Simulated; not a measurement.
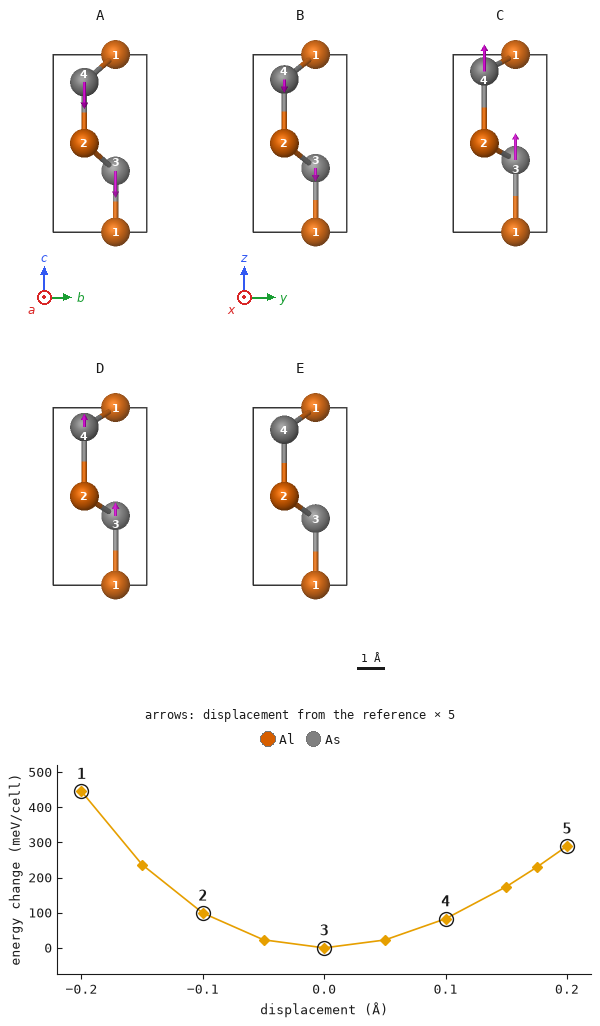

A scan of crystalline AlAs (P6_3mc): the whole As sublattice is shifted rigidly, along Cartesian [0 0 1], all else fixed. The frames are shuffled; the numbered points of the plot belong to them. Style: ball-and-stick. Shown: the cell of the calculation, repeated 2 × 1 × 1 with one cell outlined, along the a axis. Purple arrows: displacements from the reference.

Computed with an electronic-structure code, DFT PBE, scalar-relativistic, plane waves, PAW. Set-up: plane-wave cutoff 420 eV; k-point mesh 9 × 9 × 4; occupations gaussian; smearing width 0.05 eV; no spin polarisation. Energies (free energies at the smearing named) are counted from the cell as listed in its source, which wasn't relaxed.

### Match the frames to the points.

Point 1 is frame A (the displacement −0.20 Å, 445 meV/cell); 2 is frame B (the displacement −0.10 Å, 99 meV/cell); 3 is frame E (the displacement 0.00 Å, 0 meV/cell); 4 is frame D (the displacement 0.10 Å, 83 meV/cell); 5 is frame C (the displacement 0.20 Å, 290 meV/cell). The lowest computed point lies at the displacement 0.00 Å (0 meV/cell). At the ends of the scan the energy is 445 meV/cell (−0.20 Å) and 290 meV/cell (0.20 Å). A fit over the points gives a curvature at zero of about 18 eV/Å² per cell. The well is lopsided: at ±0.200 Å the energy is 1.5 times higher on the negative side. At the highest point the shortest interatomic distance is 2.26 Å, against 2.45 Å in the reference. The distortion keeps the space group P6_3mc.

Timing: 10 of the runs behind this (PBE single point; inputs of 4 atoms) took 4.5 to 5 s of wall time each (median 4.7 s), on one thread (processor not recorded). The program was a development build.
